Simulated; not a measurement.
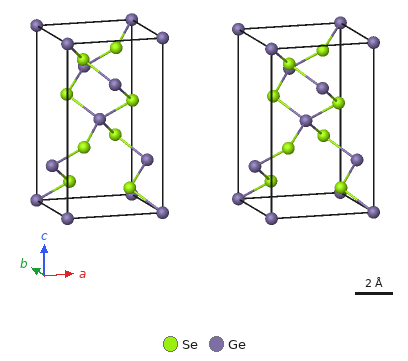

Two geometries of solid GeSe2 (set up in I-42d), drawn at one scale. One is the start of a relaxation, the other its converged end. Style: ball-and-stick. Shown: the conventional cell (2 times the calculation's cell), slightly off an axis. Lengths and directions refer to the drawn axes.

Theory: Kohn-Sham DFT of a periodic cell, LDA, built-in PAW. Set-up: plane-wave cutoff 420 eV; k-point mesh 6 × 6 × 6; occupations fermi-dirac; smearing width 0.05 eV; no spin polarisation; cell and atoms relaxed; force threshold 0.01 eV/Å; at most 40 steps.

Q: Which of the two is the end point?

A: The left one is the relaxed one. The run lets cell and atoms move. The largest moves relative to the cell, 0.15 Å, are those of Se atoms. Ge stays in place. The drawn cell changes as follows: a = b 5.937 → 5.533 Å (−6.8 %), c 9.571 → 9.854 Å (+3.0 %); the volume changes by −10.6 %. Among the contacts that change: Ge–Se 2.373 → 2.361 Å. Bond angles that change, for instance: Ge–Se–Ge 106.9° → 103.3°, Se–Ge–Se 119.4° → 117.1°. The space group stays I-42d (No. 122). Over 7 accepted moves (8 points after the start) the energy falls by 16.4 meV per atom. The largest force component goes from 0.026 to 0.00044 eV/Å. Pressure: −1.79 GPa at the start and 0.00 GPa at the end. At 1 point the geometry stayed and the basis and grid were re-selected for the new cell (energy shift of 0.5 meV per atom at most each time).

Timing: a run of the LDA cell relaxation behind this (6 atoms in its input) took 2 min (wall time) on one thread of Intel Xeon at 2.3 GHz, with a peak memory of 0.54 GiB. The command was `dft run input.yaml --threads 1 --pin off --max-ram 3584MiB --backend cpu --events-out ev --progress --plain --runs-dir out`. The host was shared, and the program was a development build.
